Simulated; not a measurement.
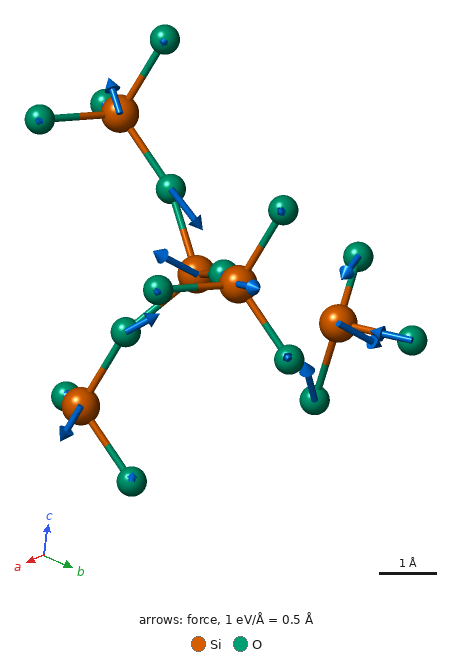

Starting geometry of a defect cell of composition Si$_{16}$O$_{31}$ (cell charge +2) with the computed forces as blue arrows. The picture is a ball-and-stick view of the atoms within 4.2 Å of the atom that moves most (axes of the cell of the calculation, reduced to other axes (origin shifted)), seen from a free direction. Lengths and directions refer to the drawn axes.

Level of theory: DFT, PBE, plane-wave PAW, default files, scalar-relativistic. Set-up: plane-wave cutoff 420 eV; k-point mesh 3 × 4 × 3; occupations fermi dirac; smearing width 0.01 eV; no spin polarisation; atoms relaxed in a fixed cell; force threshold 0.03 eV/Å; at most 40 steps.

Question: Is this structure relaxed? If not, where do the atoms go?

Answer: It isn't relaxed: the largest force vector, on Si atoms, is 2.17 eV/Å. The final displacements have little in common with the starting forces (cosine between the two patterns 0.24). Over 13 accepted moves (15 points after the start) the energy falls by 3.199 eV per cell of the calculation. Largest force component: 2.1 eV/Å at the start, 0.006 eV/Å at the end. 2 steps only repeated the SCF at the same geometry. The forces were under the threshold at step 10 (counted from 0), but the run went on from there. A Si atom moves most: 0.72 Å along [1 −1 0]. Largest moves by element: Si 0.72 Å, O 0.56 Å. The cell stays as it was. Some distances before and after: O–Si 1.618 → 1.686 Å, O–Si 1.618 → 1.560 Å, O–Si 1.621 → 1.604 Å, O–Si 1.614 → 1.618 Å. Bond angles that change, for instance: Si–O–Si 170.2° → 146.0°, Si–O–Si 162.4° → 149.3°, O–Si–O 109.4° → 120.7°. The run took 39 min on 4 threads of Arm Neoverse N1, with other jobs on the host, peak memory 4.5 GiB.

Limits of the set-up: the cell is charged, on a uniform background, and energies carry no finite-size correction.
